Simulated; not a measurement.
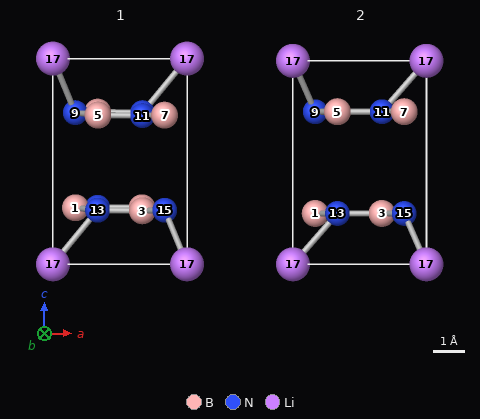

Two geometries of crystalline LiB$_{8}$N$_{8}$ (set up in P-3m1), drawn at one scale. One is the start of a relaxation, the other its converged end. Style: ball-and-stick. Shown: the cell of the calculation, along the b axis.

Computed with DFT PBE+D3(BJ), scalar-relativistic, plane waves, PAW. (plane-wave cutoff 420 eV; k-point mesh 6 × 6 × 6; occupations gaussian; smearing width 0.1 eV; no spin polarisation; cell and atoms relaxed; force threshold 0.025 eV/Å; at most 70 steps)

Q: Which one is relaxed?

A: Structure 1 is the relaxed one. Case: 1 Li put on empty site 1 of 4 host cells, relaxed. After 6 accepted moves (8 points after the start) the energy has fallen by 0.343 eV per cell of the calculation. Largest force component: 1 eV/Å at the start, 0.013 eV/Å at the end. Pressure: 4.54 GPa at the start and 0.02 GPa at the end. At 2 points the geometry stayed and the basis and grid were re-selected for the new cell (energy shift of 9.9 meV per cell of the calculation at most each time). The largest moves relative to the cell, 0.18 Å, are those of N atoms. By element the largest moves are N 0.18 Å, B 0.17 Å. Li stays in place. Cell: a = b 5.013 → 5.035 Å (+0.4 %), c 6.616 → 6.690 Å (+1.1 %). Volume +2.0 %. Among the contacts that change: Li–N 2.198 → 2.279 Å, B–N 1.447 → 1.459 Å. Bond angles that change, for instance: B–N–Li 70.8° → 74.4°, N–Li–N 110.5° → 113.2°, N–Li–N 69.5° → 66.8°. The space group stays P-3m1 (No. 164). The run took 99 s on 2 threads of Arm Neoverse V1, with other jobs on the host, peak memory 0.55 GiB.
